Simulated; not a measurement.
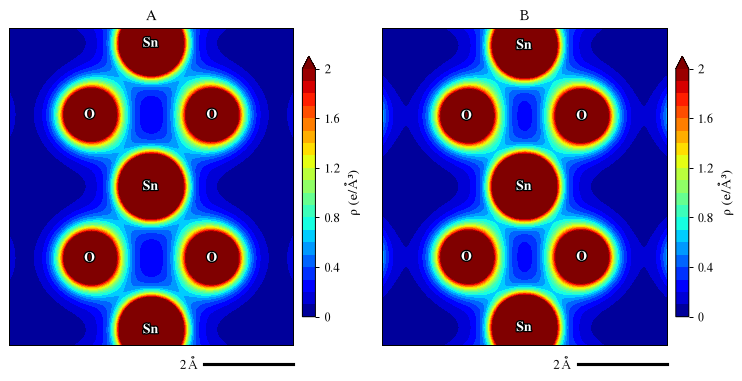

SnO₂. The valence charge density (pseudo) of two cells that differ in size and shape, on the (011) plane of each (indices in the axes of the calculation cell), at one length scale and on one colour scale: A has 12.7 Å³ an atom and B 11.2.

All numbers below come from DFT LDA, scalar-relativistic, plane waves, PAW.

The density is the valence pseudo-density of a PAW calculation; it isn't the true density close to the nuclei.

The larger cell:

```
CELL_PARAMETERS angstrom
3.20536 1.85061 4.29120
-3.20536 1.85061 4.29120
0.00000 -3.70123 4.29120
ATOMIC_POSITIONS crystal
Sn 0.86454 0.86454 0.86454
Sn 0.36487 0.36487 0.86488
Sn 0.36487 0.86488 0.36487
Sn 0.86488 0.36487 0.36487
O 0.11991 0.61961 0.61961
O 0.61961 0.11991 0.61961
O 0.61961 0.61961 0.11991
O 0.60994 0.60994 0.60994
O 0.11985 0.11985 0.11985
O 0.10969 0.10969 0.61000
O 0.10969 0.61000 0.10969
O 0.61000 0.10969 0.10969
```

The smaller cell: a = 5.326 Å, b = 5.326 Å, c = 5.326 Å, α = 72.71°, β = 72.71°, γ = 72.71°.

### What changes from the larger cell to the smaller?

From the larger cell to the smaller, the shortest Sn–O contact goes from 2.11 to 2.04 Å, and the density at its midpoint from 0.6 to 0.69 e/Å³; the pressure goes from −5 to 16 GPa; the Kohn–Sham gap goes from 1.6 eV to 2.1 eV.

PAW datasets: the set soft_1.

Timing: of two timed runs behind this (LDA single point; inputs of 12 atoms), the shorter needed 48 s of wall time and the longer 50 s, on 2 threads of Arm Neoverse N1. Launch command: `dft run input.yaml --threads 2 --pin off --max-ram 4096MiB --backend cpu --events-out ev --progress --plain --runs-dir out`. The hosts were shared with other jobs. The program was a development build.
